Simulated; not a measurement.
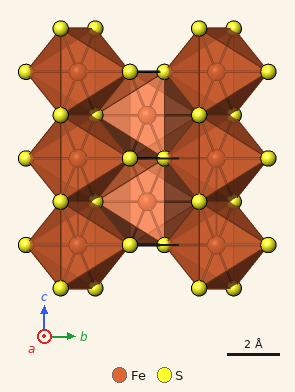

Starting structure of a crystal of FeS2 (set up in Pnnm). Style: polyhedral. Shown: the cell of the calculation, repeated 1 × 1 × 2 with one cell outlined, along the a axis.

The run lets cell and atoms move.

The calculation used Kohn-Sham DFT of a periodic cell, PBE, built-in PAW.

Input
```yaml
crystal:
  lattice:
    - [4.44, 0.0, 0.0]
    - [0.0, 5.39, 0.0]
    - [0.0, 0.0, 3.37]
  atoms:
    - { symbol: Fe, position: [0.5, 0.5, 0.5], spin: 3.0 }
    - { symbol: Fe, position: [0.0, 0.0, 0.0], spin: 3.0 }
    - { symbol: S, position: [0.703, 0.125, 0.5] }
    - { symbol: S, position: [0.797, 0.625, 0.0] }
    - { symbol: S, position: [0.297, 0.875, 0.5] }
    - { symbol: S, position: [0.203, 0.375, 0.0] }
hamiltonian:
  xc: pbe
  pseudopotentials: { kind: paw }
magnetization:
  spin_polarized: true
kpoints:
  mp_grid: { grid: [6, 5, 8] }
scf:
  occupations: { method: fermi_dirac, width: 0.05 }
output:
  forces: true
  stress: true
  eigenvalues: true
relax:
  f_tol: 0.01
  max_steps: 40
  cell: { stress_tol: 0.05 }
```

Run as
```bash
dft run input.yaml --threads 2 --pin off --max-ram 5632MiB --backend cpu --events-out ev --progress --plain --runs-dir out
```

Question: Predict the outcome.

Answer: Over 3 accepted moves (5 points after the start) the energy falls by 8.9 meV per cell of the calculation. The largest force component goes from 0.18 to 0.00093 eV/Å. The pressure goes from 1.29 to 0.00 GPa. The line search rejected the trial step at point 3 of the run. The SCF was repeated once at an unchanged geometry on a basis and grid sized afresh for the cell, which shifted the energy by 0.2 meV per cell of the calculation at most. The largest moves relative to the cell, 0.015 Å, are those of S atoms. Fe stays in place. Cell: a 4.440 → 4.439 Å (0.0 %), b 5.390 → 5.410 Å (+0.4 %), c 3.370 → 3.389 Å (+0.6 %). Volume +0.9 %. Some distances before and after: S–S 2.251 → 2.275 Å, Fe–S 2.213 → 2.227 Å. The space group stays Pnnm (No. 58). The program noted that the starting moments weren't kept. The run took 100 s on 2 threads of Arm Neoverse V1, on a shared host, peak memory 0.55 GiB.

History of the run:

```
step  E − E(0), meV/atom  largest force component, eV/Å  pressure, GPa  volume, Å³/atom                      note
   0                0.00                         0.1794           1.29           13.442                          
   1               -0.99                         0.0765           0.49           13.515                          
   2               -1.39                         0.0412           0.00           13.561                          
   3               -1.36                         0.0213           0.04           13.566                  rejected
   4               -1.45                         0.0009           0.00           13.565                          
   5               -1.48                         0.0009           0.00           13.565  same geometry, new basis
```
